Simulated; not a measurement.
**Mending a single-point calculation on HfO₂**

System: HfO₂ (3 atoms in the cell).
Method of run A: DFT, PBE, plane waves, PAW.

The structure derives from an entry of the Crystallography Open Database. Text and figures count atoms from 1; the logs count them from 0 in places.

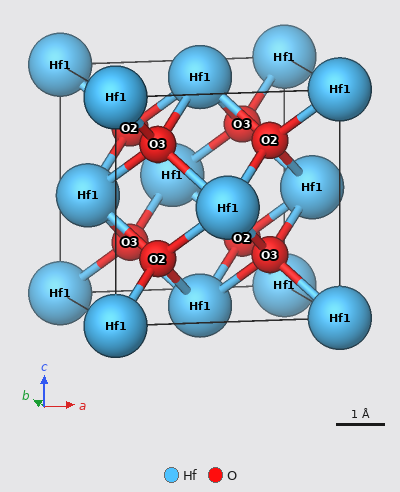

Fig. 1: The structure as given in the input (ball-and-stick view of the cell 4 times as large as that of the calculation, set on its symmetry axes, seen slightly off an axis; atoms are numbered from 1 in the order of the input). An atom can appear more than once, as a periodic image. Near neighbours in the periodic cell (some may lie outside the picture): Hf has 8 O at 2.10 Å; O has 4 Hf at 2.10 Å.

**The input, run A**
```yaml
crystal:
  lattice:
    - [0.0, 2.4213654731, 2.4213654731]
    - [2.4213654731, 0.0, 2.4213654731]
    - [2.4213654731, 2.4213654731, 0.0]
  atoms:
    - { symbol: Hf, position: [0.0, 0.0, 0.0] }
    - { symbol: O, position: [0.25, 0.25, 0.25] }
    - { symbol: O, position: [0.75, 0.75, 0.75] }
basis:
  ecutwfc: "30 meV"
kpoints:
  mp_grid: { grid: [8, 8, 8] }
hamiltonian:
  xc: pbe
scf:
  occupations: { method: gaussian, width: 0.05 }
  max_iter: 50
output:
  forces: true
  eigenvalues: true
  stress: true
```

Command:
```bash
dft run input.yaml --threads 2 --pin off --max-ram 5120MiB --backend cpu --events-out ev --progress --plain --runs-dir out
```

Hardware: 2 threads of Intel Xeon @ 2.50GHz (Skylake/Cascade Lake), 189 GiB of memory available, shared host.

**Output (run A)**
```
Error: inconsistent input (basis.ecutwfc, kpoints): the smallest per-k basis holds n_pw = 0 plane waves (k-point 1, counted from 0 among those solved) but the deck needs at least 20 band(s) per channel, and no run solves more bands than the smallest per-k basis has plane waves; raise basis.ecutwfc until the smallest per-k basis, which caps the automatic band count, holds at least 20 plane waves
```

Diagnose this run and give a change of the input that cures it.

A setting was made wrong on purpose: a cutoff in the wrong unit (`basis.ecutwfc`). The program refused the input: “inconsistent input (basis.ecutwfc, kpoints): the smallest per-k basis holds n_pw = 0 plane waves (k-point 1, counted from 0 among those solved) but the deck needs at least 20 band(s) per channel, and no run solves more bands than the smallest per-k basis has plane waves …”

A run of the same system that converges differs from this input as follows (lines with − go, lines with + come):
```diff
-  ecutwfc: "30 meV"
+  ecutwfc: 420
-  max_iter: 50
```

**Output, shortened to warnings, some set-up lines, iterations and results (run B)**
```
Basis set: ecut = 420 eV, 537 PW (Γ), exchange–correlation on 48×48×48 points (8 copies of the dense FFT grid, shifted against one another)
Symmetry: 48 space group operations
k-points: 29 of 512
Initial density: superposition of atomic densities (neutral atoms: chi_scale 0, normalization atom), corrected by the library's trained network
[...]
SCF iter   1: F=—  HF=-16860.734879 eV  |F-HF|=—  |Δ(HF+E_count)|=         —  Δρ=3.22e-3  dr2=1.72e-3  ethr=1.77e-3  ⟨swp⟩=5.2  Hψ=2509  notcnv=0
SCF iter   2: F=—  HF=-16860.735653 eV  |F-HF|=—  |Δ(HF+E_count)|=   7.75e-4  Δρ=2.12e-3  dr2=5.90e-4  ethr=4.53e-6  ⟨swp⟩=2.1  Hψ=1340  notcnv=0
SCF iter   3: F=—  HF=-16860.735831 eV  |F-HF|=—  |Δ(HF+E_count)|=   1.78e-4  Δρ=9.33e-4  dr2=1.21e-4  ethr=1.55e-6  ⟨swp⟩=2.0  Hψ=1092  notcnv=0
SCF iter   4: F=—  HF=-16860.735944 eV  |F-HF|=—  |Δ(HF+E_count)|=   1.13e-4  Δρ=3.88e-4  dr2=1.99e-5  ethr=3.17e-7  ⟨swp⟩=3.0  Hψ=1275  notcnv=0
SCF iter   5: F=—  HF=-16860.735969 eV  |F-HF|=—  |Δ(HF+E_count)|=   2.50e-5  Δρ=9.42e-5  dr2=1.36e-6  ethr=5.23e-8  ⟨swp⟩=2.7  Hψ=1236  notcnv=0
SCF iter   6: F=—  HF=-16860.735970 eV  |F-HF|=—  |Δ(HF+E_count)|=   1.27e-6  Δρ=2.60e-5  dr2=7.88e-8  ethr=2.63e-10  ⟨swp⟩=3.6  Hψ=2909  notcnv=0
SCF iter   7: F=-16860.735971 eV  HF=-16860.735971 eV  |F-HF|=1.28e-8  |Δ(HF+E_count)|=   6.27e-8  Δρ=5.59e-6  dr2=5.81e-9  ethr=2.07e-10  ⟨swp⟩=5.6  Hψ=2892  notcnv=0
SCF 1 converged in 7 iterations: F = -16860.735971 eV  dr2 = 5.81e-9
SCF converged after 7 iterations
Free energy (F): -16860.735971 eV
Harris-Foulkes:  -16860.735971 eV  (|F-HF|=1.28e-8)
Internal energy: -16860.735971 eV  (E = F + TS)
E sigma→0 (E₀):  -16860.735971 eV
Fermi energy:    21.116762 eV
--- Per-component energies (eV) ---
  E_band       = 174.304470
  E_kinetic    = 786.782713
  E_local      = -5334.183602  (includes V_loc(G=0)·N_el)
  E_nonlocal   = -1144.955365
  E_hartree    = 2488.961246
  E_xc         = -451.766513
  E_vxc        = -460.225464  (∫ρ·V_xc dr)
  E_paw        = -7246.260536  (= ΣΔE_a)
  E_vpaw       = 1348.961318  (= ΣTr[D̂ρ^β])
  E_aug_tail   = 0.004999  (compensation charges beyond the density's cutoff)
  E_ewald      = -5959.318913
  E_smearing   = -0.000000  (= −TS)
  E_closure    = -0.000000  (closes the sum)
  Σ components = -16860.735971   (vs F -16860.735971, Δ=0.00e0)
--- Forces (eV/Å), atoms counted from 1 ---
  atom   1  Hf    -0.00000000    -0.00000000     0.00000000
  atom   2  O      0.00000000     0.00000000    -0.00000000
  atom   3  O     -0.00000000    -0.00000000     0.00000000
  max |Σ_I F_I| component: 4.63e-18 eV/Å
--- Stress (GPa, compression-positive) ---
       52.261344       0.000000       0.000000
        0.000000      52.261344      -0.000000
       -0.000000       0.000000      52.261344
  P = ⅓ Tr σ = 52.2613 GPa (522.613 kbar)
```

**The two runs side by side**

| quantity | run A | run B |
| --- | --- | --- |
| outcome | refused | converged |
| free energy per atom (eV) | – | −5620.2453 |
| gap on the mesh (eV) | – | 4.10 |
| pressure (GPa) | – | 52.26 |
| volume per atom (Å³) | – | 9.46 |
| largest force (eV/Å) | – | 0.000 |
| SCF iterations | – | 7 |
| irreducible k-points | – | 29 |
| plane waves at Γ | – | 537 |

Notes on run B: Spin–orbit coupling is left out, which matters for Hf. The cell is under a pressure of 52 GPa at this level, so it is not at its volume of zero pressure.
